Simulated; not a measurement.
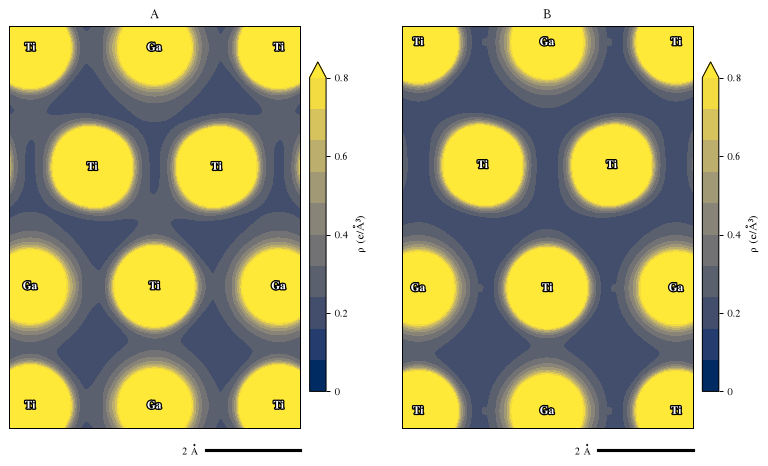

Ti2Ga. The valence charge density (pseudo) of two cells that differ in size and shape, on the (110) plane of each (indices in the axes of the calculation cell), at one length scale and on one colour scale; one has 14.5 and the other 16.0 Å³ an atom.

Space group P6₃/mmc; computed without spin polarisation.

All numbers below come from DFT r2SCAN, scalar-relativistic, plane waves, PAW.

Core electrons are frozen (PAW), and the valence fields are smoothed inside the atomic spheres.

The larger cell:

```cif
data_structure
_symmetry_space_group_name_H-M 'P 1'
_symmetry_Int_Tables_number 1
_cell_length_a 4.5018
_cell_length_b 4.5018
_cell_length_c 5.4555
_cell_angle_alpha 90.000
_cell_angle_beta 90.000
_cell_angle_gamma 120.000
_cell_volume 95.75
loop_
_atom_site_label
_atom_site_type_symbol
_atom_site_fract_x
_atom_site_fract_y
_atom_site_fract_z
_atom_site_occupancy
Ti1 Ti 0.33333 0.66667 0.75000 1
Ti2 Ti 0.66667 0.33333 0.25000 1
Ti3 Ti 0.00000 0.00000 0.00000 1
Ti4 Ti 0.00000 0.00000 0.50000 1
Ga1 Ga 0.33333 0.66667 0.25000 1
Ga2 Ga 0.66667 0.33333 0.75000 1
```

The smaller cell: a = 4.371 Å, b = 4.371 Å, c = 5.256 Å, α = 90.00°, β = 90.00°, γ = 120.00°.

Question: Which is the denser cell? Describe the effect of the change.

Answer: Panel A is the smaller cell, by 9 % in volume. From the larger cell to the smaller, the shortest Ti–Ga contact goes from 2.60 to 2.52 Å, and the density at its midpoint from 0.27 to 0.3 e/Å³; Ti–Ti goes from 2.73 to 2.63 Å, and the density at its midpoint from 0.2 to 0.22 e/Å³; the pressure goes from 0.0 to 15 GPa.

Cost: of two timed runs behind this (inputs of 6 atoms), the shorter needed 2 min of wall time and the longer 2.6 min, on one thread of Intel Xeon 6975P-C (Granite Rapids) or Intel Xeon Platinum 8259CL (Skylake/Cascade Lake). Among them: r2SCAN cell relaxation, 2 min. Launch command: `dft run input.yaml --threads 1 --pin off --max-ram 2560MiB --backend cpu --events-out ev --progress --plain --runs-dir out`. The hosts were shared, and the program was a development build.
